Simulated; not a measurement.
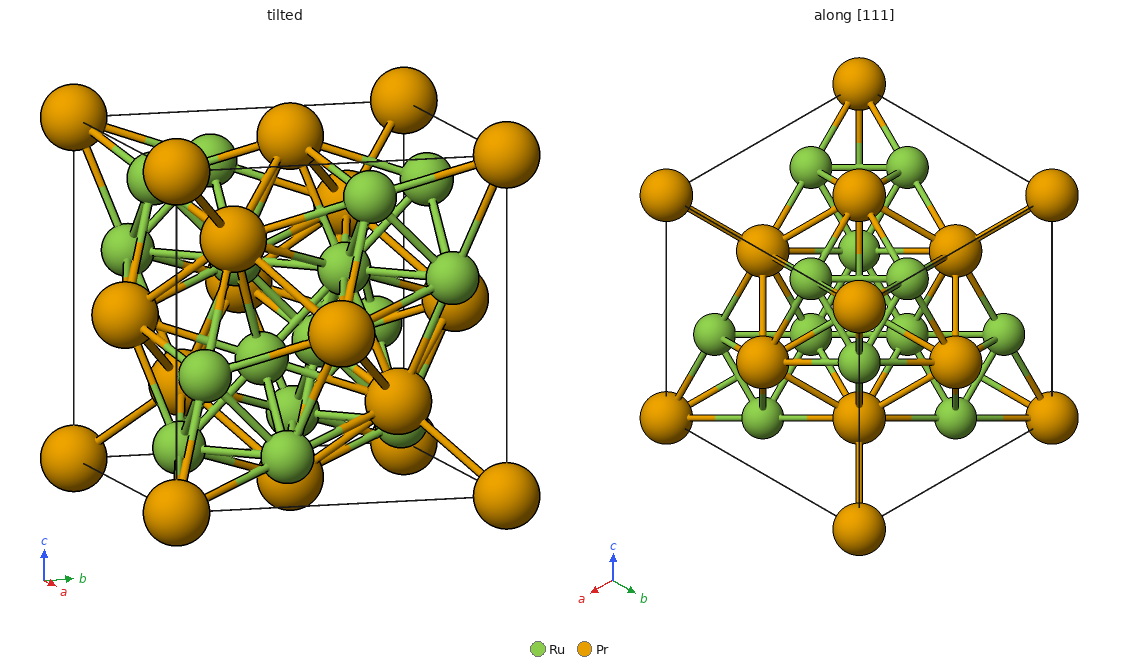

View slightly off an axis and along [111], drawn as a ball-and-stick model. The conventional unit cell is outlined; an atom on or near a face, edge or corner is repeated at each equivalent position.

What can be read from this drawing?

Its composition is PrRu2. It takes space group Fd-3m (No. 227) on a face-centred cubic lattice. Among the common structure types it is cubic Laves phase (C15, MgCu₂ type). The cell has 24 atoms, namely 8 Pr, 16 Ru. The Ru atoms are each bonded to six Ru and six Pr. Each Pr atom is coordinated by twelve Ru and four Pr. The bonds build a three-dimensional framework.

It goes back to a structure as deposited in the Crystallography Open Database. Earlier steps of the study may have refined or changed the cell and positions. It was run through an electronic-structure code as a DFT input.

Timing: the run behind this (6 atoms in its input) took 25 s on 2 threads (processor not recorded). The program was a development build.
